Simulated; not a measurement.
Structure data:

```yaml
crystal:
  lattice:
    - [3.14336, 0.00000, 0.00000]
    - [-1.57168, 2.72223, 0.00000]
    - [0.00000, 0.00000, 5.09305]
  atoms:
    - { symbol: Al, position: [0.00000, 0.00000, 0.99931] }
    - { symbol: Ga, position: [0.66667, 0.33333, 0.49730] }
    - { symbol: N, position: [0.66667, 0.33333, 0.11220] }
    - { symbol: N, position: [0.00000, 0.00000, 0.62758] }
```

Q: Interpret the file: composition, symmetry and coordination.

A: Chemical formula AlGaN$_{2}$. It belongs to space group P3m1 (No. 156) and has a primitive hexagonal lattice. Cell content: 1 Al, 1 Ga, 2 N, that is 1 formula unit. Al bonds to four N in a tetrahedral arrangement at 1.89 to 1.90 Å. About every Ga there are four N in a tetrahedral arrangement at 1.93 to 1.96 Å. N takes two kinds of site: 1c with three Al and one Ga in a tetrahedral arrangement (1.90 Å to Al, 1.96 Å to Ga); 1a with three Ga and one Al in a tetrahedral arrangement (1.93 Å to Ga, 1.89 Å to Al). The bonds build a three-dimensional framework.

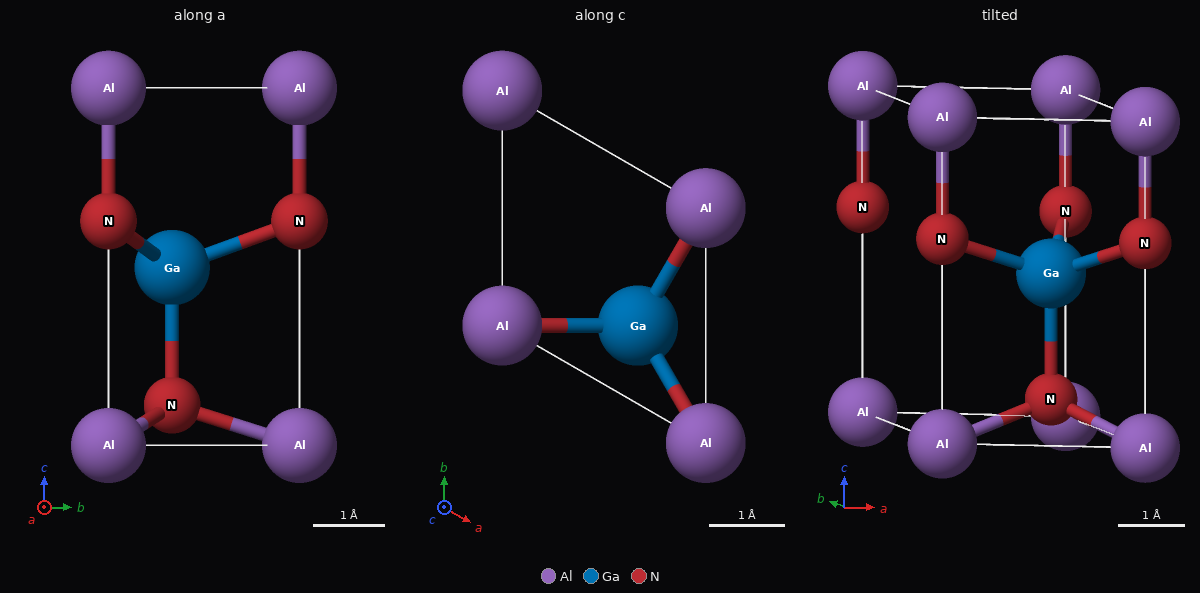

Structure drawing (ball-and-stick), viewed along the a axis, along the c axis and slightly off an axis. Atoms at the boundary of the conventional unit cell (the box) are drawn once for each face, edge or corner they touch.

The starting point was a structure listed in the Materials Project. Earlier steps of the study, as a rule a relaxation of our own, may have changed the cell and positions, so they can lie some per cent off the listed ones. The program was used for an electronic-structure calculation on it.

Run time: a run of the r2SCAN single point behind this (4 atoms in its input) took 4.4 s of wall time on 2 threads of Intel Xeon 6975P-C (Granite Rapids), with a peak memory of 0.56 GiB. Launch command: `dft run input.yaml --threads 2 --pin off --max-ram 5120MiB --backend cpu --events-out ev --progress --plain --runs-dir out`. The host was shared with other jobs. The program was a development build.
